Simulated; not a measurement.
## Single-point calculation, with input and output: Ta

System: Ta (2 atoms in the cell).
Method: DFT r2SCAN, scalar-relativistic, plane waves, PAW, no spin polarisation.

The structure derives from a Materials Project entry. Figures and captions count atoms from 1; the log counts them from 0 in places.

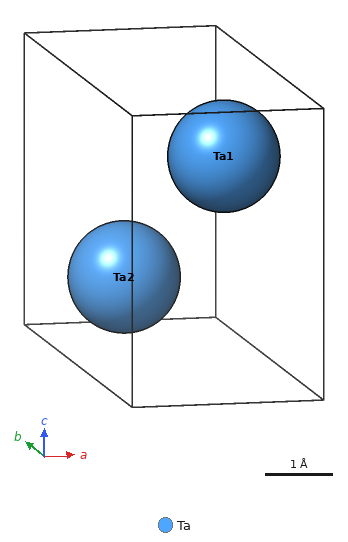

Figure 1. The input geometry (spheres-only view of the cell of the calculation, seen at an oblique angle; atoms are numbered from 1 in the order of the input).

Results in brief

- outcome: converged
- space group (tolerance 0.01 Å): P6₃/mmc (194)
- electrons treated: 26
- free energy: −19888.0340 eV
- Fermi energy: 18.037 eV
- gap on the k-point mesh: none (metallic)
- pressure: −3.34 GPa
- largest force (length of the vector): under 0.001 eV/Å
- hardware: 1 thread of Intel Xeon @ 2.50GHz (Skylake/Cascade Lake), 192 GiB of memory available, shared host
- wall time: 24 s
- peak memory: 0.56 GiB

Remarks

Spin–orbit coupling is left out, which matters for Ta.

The input
```yaml
crystal:
  lattice:
    - [2.9003720726, 0.0, 0.0]
    - [-1.4501860363, 2.5117958953, 0.0]
    - [0.0, 0.0, 5.166274]
  atoms:
    - { symbol: Ta, position: [0.6666666667, 0.3333333333, 0.75] }
    - { symbol: Ta, position: [0.3333333333, 0.6666666667, 0.25] }
basis:
  ecutwfc: 500
kpoints:
  mp_grid: { grid: [18, 18, 10] }
hamiltonian:
  xc: r2scan
scf:
  occupations: { method: gaussian, width: 0.15 }
output:
  forces: true
  stress: true
  eigenvalues: true
  write_density: true
  write_potential: true
  elf: true
  volumetric_format: npy
```

Run as:
```bash
dft run input.yaml --threads 1 --pin off --max-ram 2560MiB --backend cpu --events-out ev --progress --plain --runs-dir out
```

Output
```
Engine: dft, x86_64-unknown-linux-gnu
Pseudopotentials: kind: paw
Pseudopotential: Ta, paw, valence charge 13, recommended cutoff 500 eV (meta_gga), Ta.paw
Functional definition: r2SCAN
  parameter k0 = 0.174
  parameter k1 = 0.065
  parameter a1 = 4.9479
  exchange = r2scan_x(k0 = k0, k1 = k1, a1 = a1)
  correlation = r2scan_c
Crystal: 2 atoms, lattice volume = 37.637 Å³
Basis set: ecut = 500 eV, 931 PW (Γ), exchange–correlation on 96×96×160 points (64 copies of the dense FFT grid, shifted against one another)
Bands: 17, of which v1, the nominal top of the filled ones, is band 13 counted from 1 (12 counted from 0)
Symmetry: 24 space group operations
Space group: P63/mmc (ITA 194), of the structure as read, at distance tolerance 3.4e-5 Å
k-points: 222 of 3240
Non-local potential: Ta, projectors of the file, l = 0: 3, l = 1: 2, l = 2: 2, l = 3: 1
PAW form: soft (Blöchl's): semilocal exchange-correlation on the pseudo side does not see the compensation charge
PAW frozen core: Ta, regenerated for the run's functional (the file was generated under x = pbe(κ = 0.804, μ = 0.2195149727645171), c = pbe(β = 0.06672455060314922))
PAW one-centre angular grid: Ta, 590 points (default); XC on 160 Gauss nodes
Initial density: superposition of atomic densities (neutral atoms: chi_scale 0, normalization atom), corrected by the library's trained network
Initial wavefunctions: pseudopotential atomic-orbital guess
Functional: x = r2scan, c = r2scan; τ floored in thin density (d = 2e-4 eV/Å³)
SCF iter   1: F=—  HF=-19888.003470 eV  |F-HF|=—  |Δ(HF+E_count)|=         —  Δρ=8.26e-3  dr2=1.19e-2  dr2_τ=2.96e-2  ethr=1.77e-3  ⟨swp⟩=5.1  Hψ=18045  notcnv=0
preconditioner: auto → Kerker (q_TF=auto, 2.565 Å⁻¹)  [metal: Δε(μ)=0.007 eV  Ē_g=4.808 eV  σ=0.150 eV  W_gap=0.03  n_scr=10 (ndim 8)  ℏωp=19.1 eV  f_vac=0.000  D(μ)=2.45/eV (n_scr^D=22)]
SCF iter   2: F=—  HF=-19888.032368 eV  |F-HF|=—  |Δ(HF+E_count)|=   2.89e-2  Δρ=5.36e-3  dr2=4.99e-3  dr2_τ=5.40e-4  ethr=4.56e-5  ⟨swp⟩=2.1  Hψ=6774  notcnv=0
SCF iter   3: F=—  HF=-19888.033928 eV  |F-HF|=—  |Δ(HF+E_count)|=   1.56e-3  Δρ=6.77e-4  dr2=1.03e-4  dr2_τ=2.80e-5  ethr=1.92e-5  ⟨swp⟩=2.0  Hψ=4899  notcnv=0
SCF iter   4: F=—  HF=-19888.033963 eV  |F-HF|=—  |Δ(HF+E_count)|=   3.53e-5  Δρ=2.74e-4  dr2=2.01e-5  dr2_τ=1.17e-6  ethr=3.96e-7  ⟨swp⟩=2.6  Hψ=6276  notcnv=0
SCF iter   5: F=—  HF=-19888.033968 eV  |F-HF|=—  |Δ(HF+E_count)|=   5.15e-6  Δρ=5.50e-5  dr2=6.71e-7  dr2_τ=7.61e-8  ethr=7.74e-8  ⟨swp⟩=2.5  Hψ=4847  notcnv=0
SCF iter   6: F=-19888.033968 eV  HF=-19888.033968 eV  |F-HF|=4.79e-8  |Δ(HF+E_count)|=   3.67e-7  Δρ=1.75e-5  dr2=5.63e-8  dr2_τ=6.38e-9  ethr=3.85e-10  ⟨swp⟩=9.9  Hψ=26955  notcnv=0
SCF 1 converged in 6 iterations: F = -19888.033968 eV  dr2 = 5.63e-8
  greatest PAW one-centre occupation: 0.998 electrons in one spin orbital (limit 2), on the Ta atom at site 1 (counted from 0), in its partial waves of l = 0
```

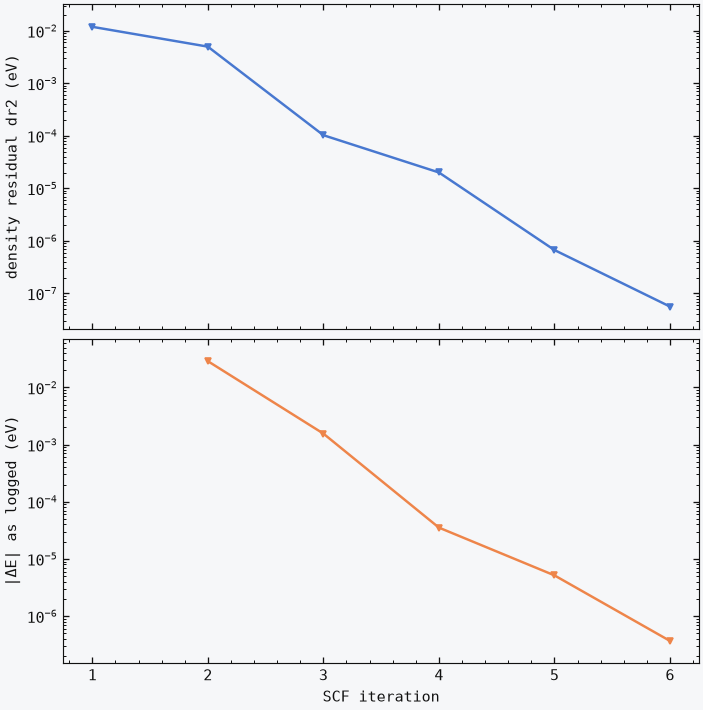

Figure 2. Convergence of the self-consistent field: density residual dr2 and size of the energy change against the SCF iteration. The residual falls at every step.

```
SCF converged after 6 iterations
Free energy (F): -19888.033968 eV
Harris-Foulkes:  -19888.033968 eV  (|F-HF|=4.79e-8)
Internal energy: -19888.006081 eV  (E = F + TS)
E sigma→0 (E₀):  -19888.020025 eV
Entropy (-TS):   -0.027887 eV (-13.944 meV/atom)
Fermi energy:    18.036746 eV
--- Per-component energies (eV) ---
  E_band       = -255.998936
  E_kinetic    = 731.813572
  E_local      = -1153.341000  (includes V_loc(G=0)·N_el)
  E_nonlocal   = 29.469289
  E_hartree    = 398.332551
  E_xc         = -407.838249
  E_vxc        = -442.736387  (∫ρ·V_xc dr)
  E_paw        = -16845.516760  (= ΣΔE_a)
  E_vpaw       = -240.245067  (= ΣTr[D̂ρ^β])
  E_aug_tail   = 0.000160  (compensation charges beyond the density's cutoff)
  E_vtau       = 22.376932  (kinetic-family band-sum trace: ∫τ·v_τ [+ j·A + Jᵃ·Aᵃ] dr)
  E_ewald      = -2639.413084
  E_core_change = -1.512561  (= ΣΔE_core)
  E_smearing   = -0.027887  (= −TS)
  E_closure    = 0.000000  (closes the sum)
  Σ components = -19888.033968   (vs F -19888.033968, Δ=0.00e0)
--- Forces (eV/Å), atoms counted from 1 ---
  atom   1  Ta     0.00000000     0.00000000     0.00000000
  atom   2  Ta    -0.00000000    -0.00000000     0.00000000
  max |Σ_I F_I| component: 2.31e-18 eV/Å
--- Stress (GPa, compression-positive) ---
       -3.103583       0.000000       0.000000
       -0.000000      -3.103583       0.000000
        0.000000       0.000000      -3.827569
  P = ⅓ Tr σ = -3.3449 GPa (-33.449 kbar)
--- Band table (eV; the first three rows and the last of 222) ---
  k-point 0: bands = ["-51.3806", "-51.3157", "-17.6920", "-16.8360", "-16.7184", "-16.7184", "-16.6344", "-16.6344", "9.4596", "12.9112", "17.4578", "17.6757", "18.7383", "18.7383", "19.3218", "19.3218", "21.2979"]
  k-point 1: bands = ["-51.3790", "-51.3173", "-17.6722", "-16.8582", "-16.7164", "-16.7164", "-16.6365", "-16.6365", "9.5501", "12.8642", "17.4074", "17.5385", "18.7262", "18.7262", "19.2845", "19.2845", "21.3856"]
  k-point 2: bands = ["-51.3744", "-51.3219", "-17.6144", "-16.9223", "-16.7104", "-16.7104", "-16.6425", "-16.6425", "9.8149", "12.7052", "17.2198", "17.2688", "18.7031", "18.7031", "19.1843", "19.1843", "21.6285"]
  k-point 221: bands = ["-51.2434", "-51.2434", "-17.5307", "-17.5307", "-17.4207", "-17.4207", "-16.9749", "-16.9749", "15.5964", "15.5964", "15.9735", "15.9735", "17.3088", "17.3088", "19.7137", "19.7137", "23.4305"]
```

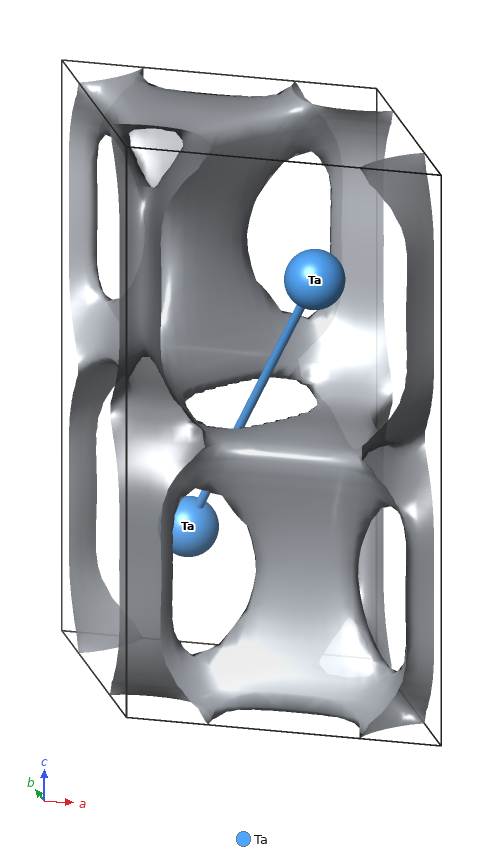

Figure 3. Isosurface of the electron localisation function at 0.4 (grey), seen slightly off an axis. Core shells and regions of very low density are left out. Sticks mark near contacts. The outline is the cell set on symmetry axes. The ELF exceeds this value in one network that runs through the whole crystal, counted in one cell of 2 atoms.  Values along some short contacts: Ta–Ta (2.90 Å): the ELF is about 0.30 at the midpoint (no shared electron pair). In a PAW calculation such maps are meaningful between the atoms, not at the nuclei.

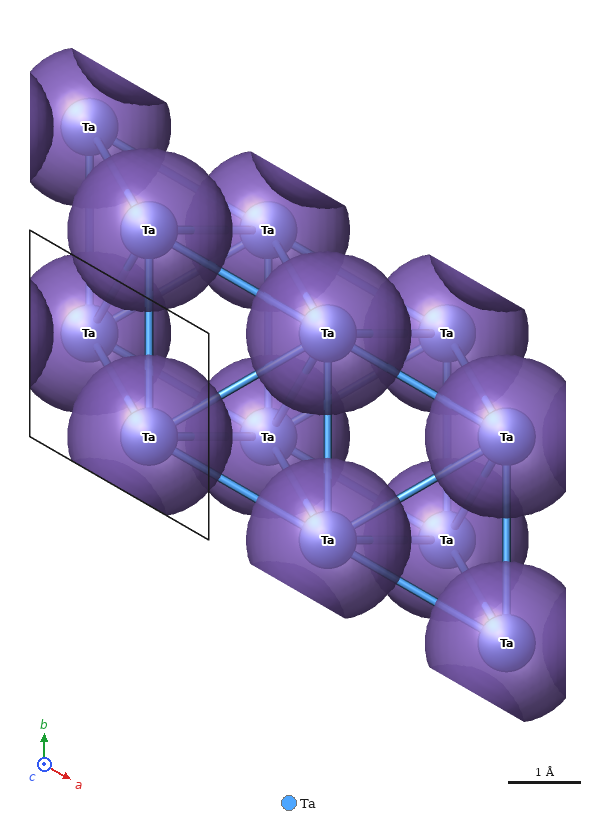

Figure 4. Isosurface of the valence pseudo-density at 0.4 e/Å³ (purple), seen along the c axis. Sticks mark near contacts. The outline is the cell set on symmetry axes. At this value the density breaks into separate islands; it holds about 75 % of the electrons treated as valence (semicore included). It is pinched off along the Ta–Ta (2.90 Å) and Ta–Ta (3.08 Å) contacts. On the grid the lowest density along these lines, outside the cores, is 0.3 e/Å³ (Ta–Ta, 2.90 Å) and 0.24 e/Å³ (Ta–Ta, 3.08 Å).
